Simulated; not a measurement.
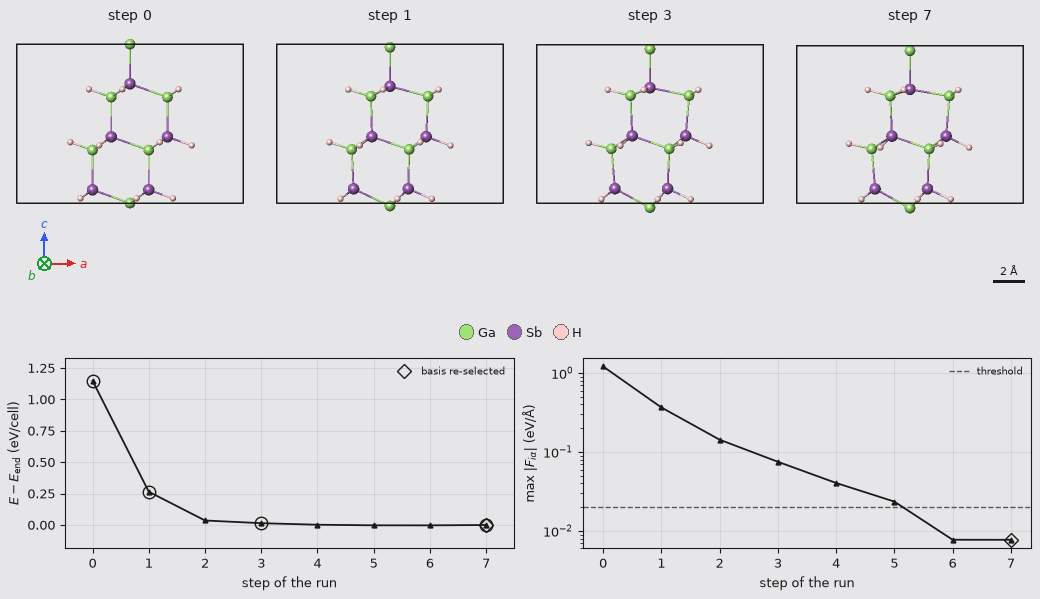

Frames of a relaxation of a wire of composition Ga7Sb7H18, marked on the history of the run. The picture is a ball-and-stick view of the cell of the calculation, with the vacuum cut short, seen along the b axis.

Case: wire along [1 1 1], 14 atoms a period, capped with H.

All numbers below come from DFT PBEsol, scalar-relativistic, plane waves, PAW. (plane-wave cutoff 420 eV; k-point mesh 1 × 1 × 5; occupations gaussian; smearing width 0.05 eV; no spin polarisation; cell relaxed at fixed a, b, alpha, beta, gamma; force threshold 0.02 eV/Å; at most 45 steps)

### Describe the path.

The largest move relative to the centre of the atoms is that of a Ga atom, 0.34 Å. Largest moves by element: Ga 0.34 Å, Sb 0.29 Å, H 0.20 Å. Along the periodic axis the drawn cell goes c 10.585 → 10.476 Å (−1.0 %). Some distances before and after: Ga–Sb 2.646 → 2.571 Å, Ga–Sb 2.646 → 2.683 Å, Ga–Sb 2.646 → 2.622 Å, Ga–H 1.570 → 1.558 Å. Among the angles between lasting bonds that change: H–Ga–H 109.5° → 124.6°, Sb–Ga–Sb 109.5° → 94.9°, Ga–Sb–Ga 109.5° → 123.6°. The energy falls by 1.148 eV per cell of the calculation in 6 accepted moves (7 points after the start). The largest force component goes from 1.2 to 0.0077 eV/Å. At 1 point the geometry stayed and the basis and grid were re-selected for the new cell (energy shift of 2.8 meV per cell of the calculation at most each time). Energy changes below include the shifts from bases selected anew. From step 0 to 1: a Ga atom moves most (0.19 Å), energy −0.883 eV per cell of the calculation. From step 1 to 3: a Ga atom moves most (0.11 Å), energy −0.250 eV per cell of the calculation. From step 3 to 7: H atoms move most (0.10 Å), energy −14.5 meV per cell of the calculation.

Time and hardware: the PBEsol cell relaxation behind this (32 atoms in its input) took 6.9 min of wall time on 4 threads of Intel Xeon Platinum 8488C (Sapphire Rapids), with a peak memory of 5.2 GiB. The command was `dft run input.yaml --threads 4 --pin off --max-ram 11264MiB --backend cpu --events-out ev --progress --plain --runs-dir out`. The host was shared with other jobs. The program was a development build.
